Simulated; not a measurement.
Start from this file.

```xyz
8
Lattice="5.7759 0.0000 0.0000 0.0000 5.7759 0.0000 0.0000 0.0000 5.7759" Properties=species:S:1:pos:R:3 pbc="T T T"
In    0.0000    0.0000    0.0000
P     1.4440    1.4440    1.4440
In    0.0000    2.8879    2.8879
P     1.4440    4.3319    4.3319
In    2.8879    0.0000    2.8879
P     4.3319    1.4440    4.3319
In    2.8879    2.8879    0.0000
P     4.3319    4.3319    1.4440
```

Question: Characterise the structure given above.

Answer: The material is InP. The symmetry is that of F-43m (No. 216), on a face-centred cubic lattice. The prototype is zinc blende (sphalerite type). The cell comprises 4 formula units: 4 In, 4 P. Each In atom has four P in a tetrahedral arrangement at 2.50 Å around it. The P atoms are each bonded to four In in a tetrahedral arrangement at 2.50 Å. The bonds build a three-dimensional framework.

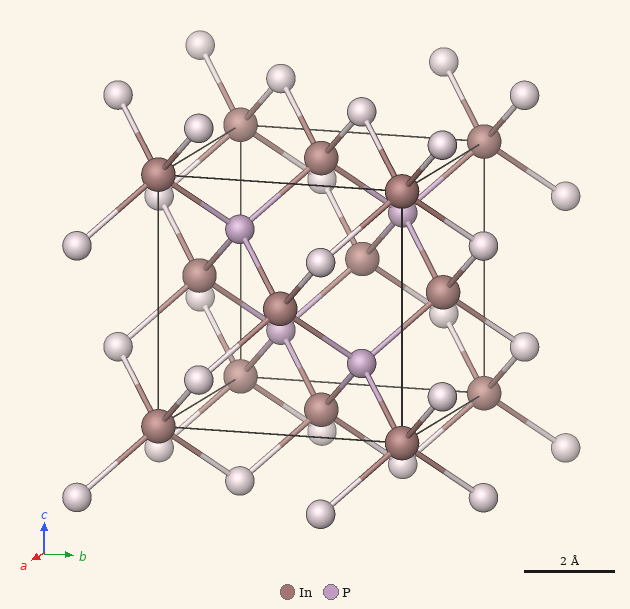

Structure drawing (ball-and-stick), viewed slightly off an axis. Thin lines show the conventional unit cell, with boundary atoms drawn in all their periodic places. Atoms outside the box are added where they are bonded to one inside, in fainter colours.

Origin of the cell: a structure as deposited in the Crystallography Open Database. It was relaxed with the program, DFT LDA, scalar-relativistic, plane waves, PAW under a constraint or pressure on the cell, so some stress remains.

Timing: the LDA cell relaxation behind this (2 atoms in its input) took 12 s of wall time on one thread of AMD EPYC 7R43 (Zen 3), with a peak memory of 0.39 GiB. The command was `dft run input.yaml --threads 1 --pin off --max-ram 3072MiB --backend cpu --events-out ev --progress --plain --runs-dir out`. The host was shared, so the time is rough. The program was a development build.
